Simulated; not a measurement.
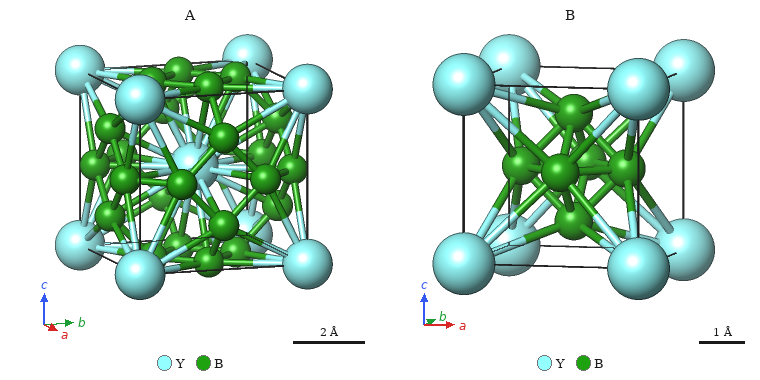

Two structures of YB$_{6}$, each relaxed to rest (conventional cells in solid outline, small ones repeated, not to one scale). Method: DFT PBE, scalar-relativistic, plane waves, PAW, without spin polarisation.

Which two forms are compared?

A: 14 atoms a cell on a body-centred cubic lattice, Im-3m. B: CaB₆ type, Pm-3m.

Compare their energies: which is lower?

B is lower, by 342 meV/atom at this level of theory (energies at zero smearing). Volumes: A 9.0, B 9.8 Å³/atom.

One or both may be structure types tried for this composition rather than known phases.

Time and hardware: of two timed runs behind this (PBE cell relaxation), the shorter needed 11 s of wall time and the longer 21 s, on one thread of Arm Neoverse V1. Shared hosts; development build.
